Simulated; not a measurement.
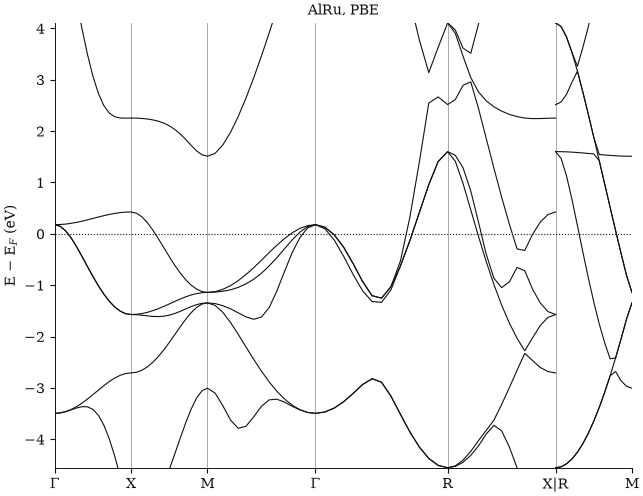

Describe the figure.

Band structure of AlRu, space group Pm-3m (No. 221), 2 atoms in the cell. DFT PBE, scalar-relativistic, plane waves, PAW, no spin polarisation, 18×18×18 k mesh, 420 eV cutoff. Energies are counted from the Fermi level.

A metal: 3 bands cross the Fermi level along this path. Bands cross the Fermi level on every line of the path. At X the nearest levels lie 1.57 eV below and 0.43 eV above the Fermi level.

Time and hardware: the PBE single point behind this needed 33 s of wall time on one thread of Intel Xeon Platinum 8259CL (Skylake/Cascade Lake). Shared host; development build.
